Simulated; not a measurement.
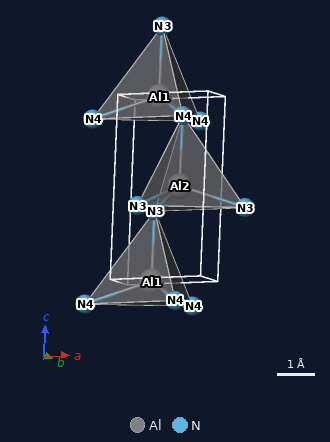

The structure (polyhedral view of the cell of the calculation, seen at an oblique angle; polyhedra are completed across the faces of the cell; atoms are numbered from 1 in the order of the input).

# AlN: a failed or faulty run and its cure

System: AlN (Cc, 4 atoms in the cell, total charge +6).
Method of run A: DFT, PBE, plane waves, PAW, no spin polarisation.

The structure derives from an entry of the Crystallography Open Database. Some settings of this run were made unusual or wrong on purpose. Text and figures count atoms from 1; the logs count them from 0 in places.

**Input, run A**
```yaml
crystal:
  lattice:
    - [3.1302395629, 0.0, 0.0821687885]
    - [-1.5651197815, 2.7108669814, -0.0410843943]
    - [0.1317219659, 0.0, 5.0179796548]
  atoms:
    - { symbol: Al, position: [0.3333333333, 0.6666666667, 0.0017287175] }
    - { symbol: Al, position: [0.6666666667, 0.3333333333, 0.5017287175] }
    - { symbol: "N", position: [0.3333333333, 0.6666666667, 0.3832712825] }
    - { symbol: "N", position: [0.6666666667, 0.3333333333, 0.8832712825] }
basis:
  ecutwfc: 420
kpoints:
  mp_grid: { grid: [12, 12, 6] }
hamiltonian:
  xc: pbe
scf:
  occupations: { method: gaussian, width: 0.05 }
  max_iter: 100
output:
  forces: true
  eigenvalues: true
  stress: true
total_charge: 6
```

Command:
```bash
dft run input.yaml --threads 1 --pin off --max-ram 2560MiB --backend cpu --events-out ev --progress --plain --runs-dir out
```

Hardware: 1 thread of Arm Neoverse V1, 24 GiB of memory available, shared host.

**Output, shortened to warnings, some set-up lines, iterations and results (run A)**
```
Basis set: ecut = 420 eV, 825 PW (Γ), exchange–correlation on 48×48×72 points (8 copies of the dense FFT grid, shifted against one another)
Symmetry: 2 space group operations
k-points: 242 of 864 (time reversal used)
Initial density: superposition of atomic densities (neutral atoms scaled as one to the charged cell's electrons: chi_scale 0, normalization atom), corrected by the library's trained network
[...]
SCF iter   1: F=—  HF=-1882.336253 eV  |F-HF|=—  |Δ(HF+E_count)|=         —  Δρ=2.40e-1  dr2=2.03e1  ethr=1.77e-3  ⟨swp⟩=6.6  Hψ=16381  notcnv=0
SCF iter   2: F=—  HF=-1876.437502 eV  |F-HF|=—  |Δ(HF+E_count)|=    5.90e0  Δρ=9.75e-2  dr2=4.14e0  ethr=1.77e-3  ⟨swp⟩=3.0  Hψ=7111  notcnv=0  defer=11
SCF iter   3: F=—  HF=-1875.271688 eV  |F-HF|=—  |Δ(HF+E_count)|=    1.17e0  Δρ=1.56e-2  dr2=4.29e-2  ethr=1.77e-3  ⟨swp⟩=3.9  Hψ=6365  notcnv=0  defer=12
SCF iter   4: F=—  HF=-1875.290039 eV  |F-HF|=—  |Δ(HF+E_count)|=   1.84e-2  Δρ=6.32e-3  dr2=7.85e-3  ethr=4.29e-4  ⟨swp⟩=3.2  Hψ=5477  notcnv=0  defer=13
SCF iter   5: F=—  HF=-1875.289324 eV  |F-HF|=—  |Δ(HF+E_count)|=   7.14e-4  Δρ=1.15e-3  dr2=5.32e-4  ethr=7.85e-5  ⟨swp⟩=2.0  Hψ=2442  notcnv=0  defer=13
SCF iter   6: F=—  HF=-1875.289256 eV  |F-HF|=—  |Δ(HF+E_count)|=   6.88e-5  Δρ=1.02e-4  dr2=2.20e-6  ethr=5.32e-6  ⟨swp⟩=2.6  Hψ=3271  notcnv=0  defer=13
SCF iter   7: F=—  HF=-1875.289468 eV  |F-HF|=—  |Δ(HF+E_count)|=   2.12e-4  Δρ=5.03e-5  dr2=4.35e-7  ethr=1.00e-9  ⟨swp⟩=8.2  Hψ=15200  notcnv=0
SCF iter   8: F=-1875.289468 eV  HF=-1875.289468 eV  |F-HF|=1.31e-8  |Δ(HF+E_count)|=   1.81e-8  Δρ=1.02e-5  dr2=2.72e-8  ethr=1.00e-9  ⟨swp⟩=5.0  Hψ=9320  notcnv=0
SCF 1 converged in 8 iterations: F = -1875.289468 eV  dr2 = 2.72e-8
SCF converged after 8 iterations
Free energy (F): -1875.289468 eV
Harris-Foulkes:  -1875.289468 eV  (|F-HF|=1.31e-8)
Internal energy: -1875.282809 eV  (E = F + TS)
E sigma→0 (E₀):  -1875.286138 eV
Entropy (-TS):   -0.006659 eV (-1.665 meV/atom)
Fermi energy:    2.097047 eV
--- Per-component energies (eV) ---
  E_band       = -30.594095
  E_kinetic    = 215.228917
  E_local      = -387.955071  (includes V_loc(G=0)·N_el)
  E_nonlocal   = 99.153386
  E_hartree    = 105.059728
  E_xc         = -140.615966
  E_vxc        = -133.708641  (∫ρ·V_xc dr)
  E_paw        = -1177.924672  (= ΣΔE_a)
  E_vpaw       = -33.429586  (= ΣTr[D̂ρ^β])
  E_aug_tail   = 0.000129  (compensation charges beyond the density's cutoff)
  E_ewald      = -588.229258
  E_smearing   = -0.006659  (= −TS)
  E_closure    = -0.000000  (closes the sum)
  E_deformation_potential = 101.171938  (in the stress; not in F)
  Σ components = -1875.289468   (vs F -1875.289468, Δ=0.00e0)
--- Forces (eV/Å), atoms counted from 1 ---
  atom   1  Al    -0.72817403     0.04105185    -0.08165235
  atom   2  Al    -0.72817403    -0.04105185    -0.08165235
  atom   3  N      0.72818696     0.01268216     0.08157017
  atom   4  N      0.72818696    -0.01268216     0.08157017
  max |Σ_I F_I| component: 1.64e-4 eV/Å
--- Stress (GPa, compression-positive) ---
      167.523700       0.000000       2.163373
        0.000000     167.484195      -0.000000
        2.163379      -0.000000     163.959903
  P = ⅓ Tr σ = 166.3226 GPa (1663.226 kbar)
```

Diagnose this run and give a change of the input that cures it.

A setting was made wrong on purpose: a charge that the system can't hold (`total_charge`). So large a charge makes the cell unphysical, and its energy depends on the uniform background. The program still converged; that alone doesn't make its numbers results for the intended system.

A run of the same system that converges differs from this input as follows (lines with − go, lines with + come):
```diff
-  max_iter: 100
-total_charge: 6
```

**Output, shortened to warnings, some set-up lines, iterations and results (run B)**
```
Basis set: ecut = 420 eV, 825 PW (Γ), exchange–correlation on 48×48×72 points (8 copies of the dense FFT grid, shifted against one another)
Symmetry: 2 space group operations
k-points: 242 of 864 (time reversal used)
Initial density: superposition of atomic densities (neutral atoms: chi_scale 0, normalization atom), corrected by the library's trained network
[...]
SCF iter   1: F=—  HF=-1848.462337 eV  |F-HF|=—  |Δ(HF+E_count)|=         —  Δρ=8.70e-4  dr2=1.60e-4  ethr=1.77e-3  ⟨swp⟩=5.6  Hψ=18948  notcnv=0
SCF iter   2: F=—  HF=-1848.462634 eV  |F-HF|=—  |Δ(HF+E_count)|=   2.97e-4  Δρ=4.13e-4  dr2=2.39e-5  ethr=9.97e-7  ⟨swp⟩=2.4  Hψ=6536  notcnv=0
SCF iter   3: F=—  HF=-1848.462570 eV  |F-HF|=—  |Δ(HF+E_count)|=   6.37e-5  Δρ=7.07e-5  dr2=9.45e-7  ethr=1.49e-7  ⟨swp⟩=2.5  Hψ=4985  notcnv=0
SCF iter   4: F=-1848.462572 eV  HF=-1848.462572 eV  |F-HF|=2.00e-8  |Δ(HF+E_count)|=   2.35e-6  Δρ=1.11e-5  dr2=2.27e-8  ethr=5.90e-9  ⟨swp⟩=2.0  Hψ=4622  notcnv=0
SCF iter   5: F=-1848.462572 eV  HF=-1848.462572 eV  |F-HF|=6.27e-10  |Δ(HF+E_count)|=   2.33e-8  Δρ=2.14e-6  dr2=9.77e-10  ethr=1.42e-10  ⟨swp⟩=2.4  Hψ=4739  notcnv=0
SCF iter   6: F=-1848.462572 eV  HF=-1848.462572 eV  |F-HF|=1.32e-11  |Δ(HF+E_count)|=  2.42e-10  Δρ=2.58e-7  dr2=1.12e-11  ethr=6.10e-12  ⟨swp⟩=1.2  Hψ=8383  notcnv=0
SCF 1 converged in 6 iterations: F = -1848.462572 eV  dr2 = 1.12e-11
SCF converged after 6 iterations
Free energy (F): -1848.462572 eV
Harris-Foulkes:  -1848.462572 eV  (|F-HF|=1.32e-11)
Internal energy: -1848.462572 eV  (E = F + TS)
E sigma→0 (E₀):  -1848.462572 eV
Fermi energy:    8.994875 eV
--- Per-component energies (eV) ---
  E_band       = 28.013857
  E_kinetic    = 317.353516
  E_local      = -451.367211  (includes V_loc(G=0)·N_el)
  E_nonlocal   = 110.528285
  E_hartree    = 156.579297
  E_xc         = -203.254956
  E_vxc        = -215.386313  (∫ρ·V_xc dr)
  E_paw        = -1190.072441  (= ΣΔE_a)
  E_vpaw       = -46.273186  (= ΣTr[D̂ρ^β])
  E_aug_tail   = 0.000196  (compensation charges beyond the density's cutoff)
  E_ewald      = -588.229258
  E_smearing   = -0.000000  (= −TS)
  E_closure    = 0.000000  (closes the sum)
  Σ components = -1848.462572   (vs F -1848.462572, Δ=0.00e0)
--- Forces (eV/Å), atoms counted from 1 ---
  atom   1  Al    -0.25480814     0.03681387     0.01732121
  atom   2  Al    -0.25480814    -0.03681387     0.01732121
  atom   3  N      0.25480857     0.04562758    -0.01734428
  atom   4  N      0.25480857    -0.04562758    -0.01734428
  max |Σ_I F_I| component: 4.61e-5 eV/Å
--- Stress (GPa, compression-positive) ---
        0.085436      -0.000000      -6.499227
       -0.000000       0.126940      -0.000000
       -6.499223      -0.000000       0.377572
  P = ⅓ Tr σ = 0.1966 GPa (1.966 kbar)
```

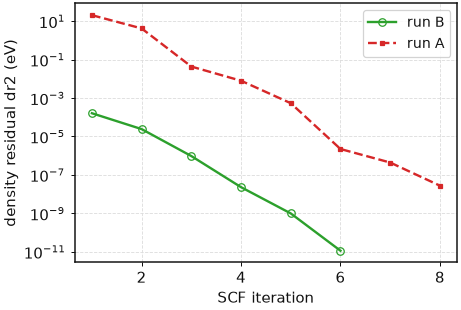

Convergence of the two runs: density residual dr2 against the SCF iteration. Run B takes 6 iterations in all, and run A takes 8.

**The two runs side by side**

| quantity | run A | run B |
| --- | --- | --- |
| outcome | converged | converged |
| free energy per atom (eV) | −468.8224 | −462.1156 |
| energy per atom, smearing taken to zero (eV) | −468.8215 | −462.1156 |
| gap on the mesh (eV) | 0.00 | 3.93 |
| pressure (GPa) | 166.32 | 0.20 |
| largest force (eV/Å) | 0.734 | 0.259 |
| SCF iterations | 8 | 6 |
| irreducible k-points | 242 | 242 |
| plane waves at Γ | 825 | 825 |
| wall time (shared host) | 20 s | 11 s |

The total energies belong to different systems, so their difference says nothing on which is more stable or more accurate. A gap of 3.93 eV opens on the mesh, where run A has none. The pressure goes from 166.32 to 0.20 GPa. The largest force goes from 0.734 to 0.259 eV/Å. A charged cell is computed with a uniform neutralising background, so its energy and pressure depend on the cell and aren't those of a real crystal. The SCF takes 6 iterations against 8. On the same kind of shared host run B took about 0.55 times as long.
